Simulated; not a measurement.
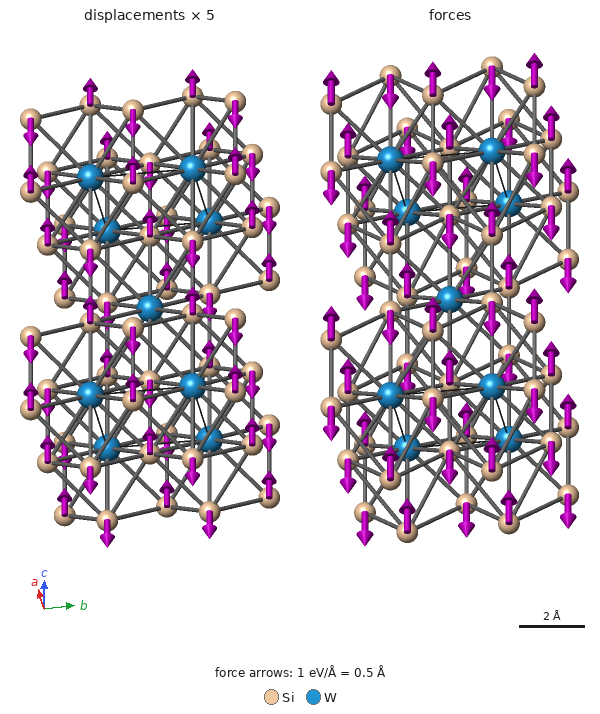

Left: a symmetric starting cell of Si2W, with purple arrows for the displacements applied to it (without the part that the change of the cell carries along). Right: the displaced structure with the computed forces. Besides, the cell is strained by +8.3 % along c and −0.7 % across it (volume +6.9 %). A ball-and-stick model of the conventional cell (2 times the calculation's cell), seen from a free direction. Lengths and directions refer to the drawn axes.

All numbers below come from DFT PBE, scalar-relativistic, plane waves, PAW. (plane-wave cutoff 420 eV; k-point mesh 18 × 18 × 18; occupations gaussian; smearing width 0.1 eV; no spin polarisation)

How do the forces relate to the distortion?

The Si atoms are displaced by 0.20 Å relative to the cell. No relaxation follows. The starting cell wasn't computed here and needn't be at equilibrium, so the pressure needn't be due to the change alone. The pressure is −1.3 GPa (not all of it need come from the change, since the unchanged cell can be under pressure at this level too). The principal stresses (compression positive) are −12.7 GPa along c and 4.4 GPa across it. The largest forces, 2.5 eV/Å, act on 2 Si atoms of the calculation's cell. The forces point straight back along the displacements (cosine −1.00). Among the bonded contacts that change: Si–W 2.625 → 2.568 to 3.042 Å, Si–Si 2.623 → 2.453 to 2.896 Å. The space group stays I4/mmm (No. 139).

Timing: the PBE single point behind this (3 atoms in its input) took 32 s (wall time) on one thread (processor not recorded). The command was `dft run input.yaml --threads 1 --pin off --max-ram 1331MiB --backend cpu --events-out ev --progress --plain --runs-dir out`. The program was a development build.
